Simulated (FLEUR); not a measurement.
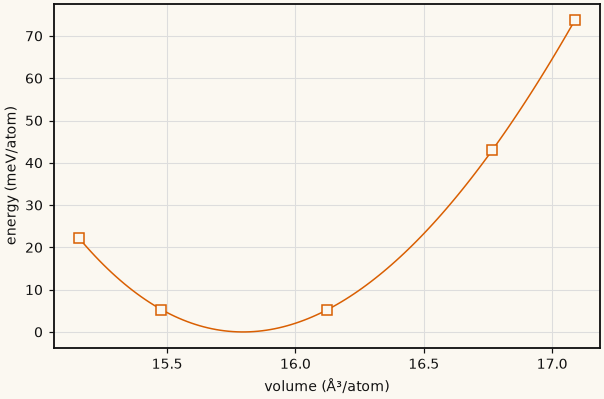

**Figure.** Energy against volume for TaRu, space group Cmmm (No. 65).

A third-order Birch–Murnaghan fit gives V0 = 15.80 Å³/atom, B0 = 256 GPa and B′ = 4.2. The energy is 22.29 meV/atom at volume 15.15 Å³/atom and 73.88 meV/atom at 17.09 Å³/atom; the lowest computed point is at volume 16.12 Å³/atom (5.21 meV/atom), and no other minimum shows among the points.

Method: all-electron LAPW DFT, no spin polarisation; energies at scaled volumes of the given cell, shape and fractions fixed, counted from the fit's minimum, third-order Birch-Murnaghan fit (FLEUR MaX-R8.1 (later development tree)). Level: r2SCAN.

```csv
setting,value
k mesh,10×10×7
occupations,Fermi–Dirac
smearing width,0.05 eV
potentials,all electron
program settings,"basis FLAPW, kmax 4.45 1/bohr"
```

Cell as given: a = 2.867 Å, b = 2.867 Å, c = 4.162 Å, α = 90.00°, β = 90.00°, γ = 109.53°; 2 atoms.

Note: the atomic fractions, and in a volume scan the shape, are frozen while scaling, which makes layered, chain and framework solids too stiff.
